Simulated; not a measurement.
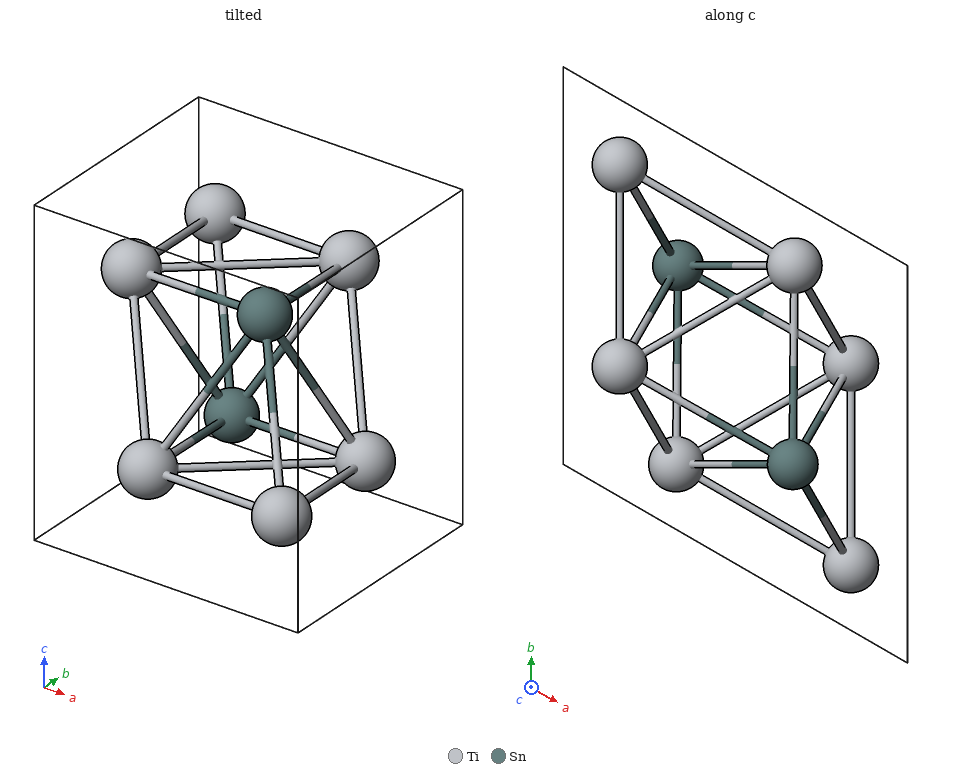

Structure drawing (ball-and-stick), viewed slightly off an axis and along the c axis. The edges of the conventional unit cell are marked. Cell: a = 5.84 Å, b = 5.84 Å, c = 4.70 Å, α = 90.00°, β = 90.00°, γ = 120.00°.

The cell started as a structure listed in the Materials Project. Earlier steps of the study, as a rule a relaxation of our own, may have changed the cell and positions, so they can lie some per cent off the listed ones. The program was used for an electronic-structure calculation on it.

Q: Caption:

A: The formula is Ti$_{3}$Sn. It takes space group P6_3/mmc (No. 194) on a primitive hexagonal lattice. In the cell are 6 Ti, 2 Sn, which makes 2 formula units. Around each Ti lie eight Ti and four Sn in an anticuboctahedral arrangement (about 2.9 to 3.0 Å to Ti, 2.9 Å to Sn). Each Sn has twelve Ti in an anticuboctahedral arrangement at about 2.9 Å. The bonds build a three-dimensional framework.

Theory: DFT PBEsol, scalar-relativistic, plane waves, PAW. Numerical settings: a kinetic-energy cutoff of 420 eV, k-points on a 6×6×8 grid, Gaussian smearing of 0.1 eV, no spin polarisation.

Q: What is the electronic character?

A: A metal: bands cross the Fermi level.

Q: What are the atomic charges by Bader's partition?

A: Ti +0.50 e; Sn -1.50 e.

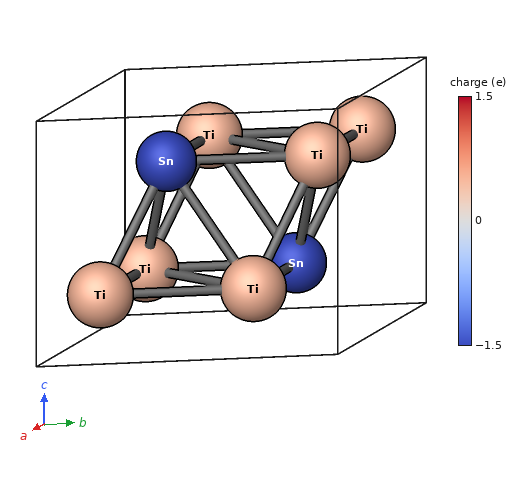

The atoms coloured by those charges. The run's cell of 8 atoms is drawn.

Q: Is this the optimised geometry for these settings?

A: Yes. All forces vanish to within 0.01 eV/Å. The pressure is 0.0 GPa, close to zero.

A run of the PBEsol single point behind this (8 atoms in its input) needed 45 s on 2 threads of Intel Xeon Platinum 8559C (Emerald Rapids), with a peak memory of 0.98 GiB. The command was `dft run input.yaml --threads 2 --pin off --max-ram 5120MiB --backend cpu --events-out ev --progress --plain --runs-dir out`. The host was shared, so the time is rough. The program was a development build.
